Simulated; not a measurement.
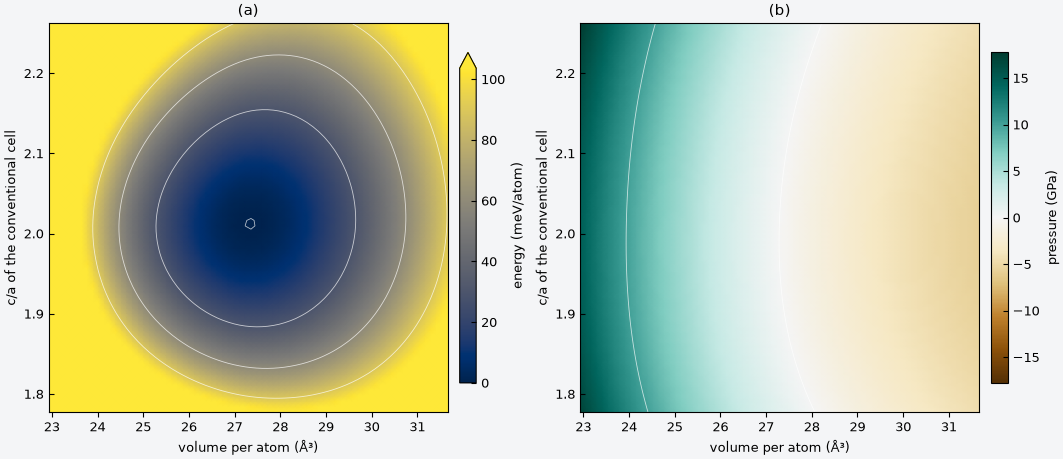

InSb (P4/mmm, No. 123; 2 atoms in the cell). The energy is mapped over volume and the cell's shape. First axis: volume per atom. Second axis: c/a of the conventional cell. Nothing is relaxed (symmetry fixes all fractional coordinates). The scan uses a 5 × 5 grid. Points are written as (first, second). Energies: meV/atom, counted from the lowest grid point. Level of theory: DFT LDA, scalar-relativistic, plane waves, PAW. Settings: cutoff 420 eV, k-mesh 16×16×8 in the order of the run's cell vectors, gaussian smearing 0.15 eV, no spin polarisation.

Panel (a) is the energy; panel (b) is the computed pressure, in GPa.

In the figure: a smooth colour map with a few white contour lines, one colour for all values above the top of the scale. Between grid points the surface is interpolated.

> How does the pressure vary over the map, and what is it at the lowest grid point?

It runs from −5.7 GPa at (31.66 Å³, 2.005) to 17.8 GPa at (22.93 Å³, 2.262). At the lowest grid point, (27.30 Å³, 2.005), it is 0.0 GPa. The pressure is minus the slope of the energy with volume, so it vanishes at the true minimum, which need not be a grid point.

PAW datasets: the set soft_1.

Cost: the run behind this (2 atoms in its input) took 5.4 min of wall time on one thread of Arm Neoverse V1. Command: `dft run input.yaml --threads 1 --pin off --max-ram 2048MiB --backend cpu --events-out ev --progress --plain --runs-dir out`. The host was shared, and the program was a development build.
